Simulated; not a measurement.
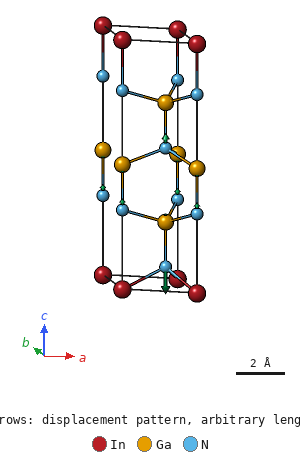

One vibrational mode of solid InGa$_{3}$N$_{4}$ at the zone centre. The green arrows give the relative displacements of the atoms. A ball-and-stick model of the cell of the calculation, seen slightly off an axis.

Level of theory: DFT PBEsol, scalar-relativistic, plane waves, PAW. Settings: plane-wave cutoff 420 eV; k-point mesh 12 × 12 × 4; occupations gaussian; smearing width 0.05 eV; no spin polarisation.

Frequencies are those without the non-analytic (LO–TO) term.

Question: Describe the mode and give its frequency.

Answer: This is the A₁ mode at 706 cm⁻¹, the highest optical level, infrared- and Raman-active by symmetry. All motion is along c; it stretches the shortest Ga–N bonds (1.92 Å); the kinetic energy is shared as N 92 %, Ga 6 %, In 2 %.

Run time: a run of the PBEsol phonon calculation behind this took 9.6 min of wall time on 2 threads of Arm Neoverse V1, with a peak memory of 0.88 GiB. The host was shared, and the program was a development build.
